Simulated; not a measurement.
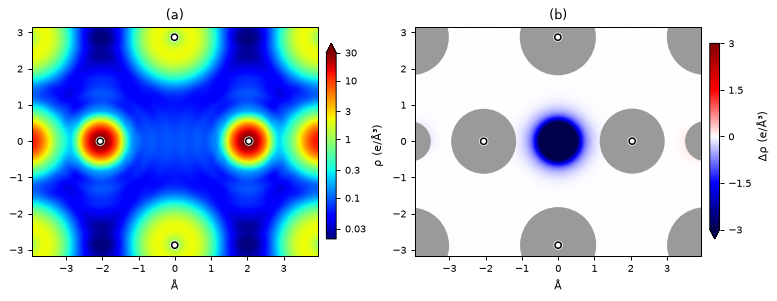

A point defect in RbMgF3, in a 40-site supercell (relaxed): (a) valence pseudo-density and (b) its difference from the perfect crystal, on a plane through the defect site (centre) and two of its neighbours; periodic copies of the defect may show near the edges. Circles mark nuclei; grey discs cover the cores in (b).

Host space group Pm-3m; k mesh 2×2×2, Gaussian smearing of 0.05 eV; spin-polarised. The host cell comes from a database of computed structures, not from a measurement. Periodic copies of the defect are only 8.1 Å apart, so its states may overlap. The defect started at one place with small seeded moments; other sites and spin states weren't tried.

Method: DFT PBE, scalar-relativistic, plane waves, PAW.

Q: Which defect is it: interstitial H, a fluorine vacancy or interstitial Li?

A: A fluorine vacancy: the site holds no atom, and the density that its bonds or shells gave is missing. Counted by group (filled d shells left out), the cell holds 7 valence electrons fewer than the perfect one, and a moment of 1.0 μB.

Run times: 79 s (neutral defect) and 3.5 s (perfect supercell), on 4 threads of AMD EPYC 9R14 (Zen 4), with other jobs on the host.
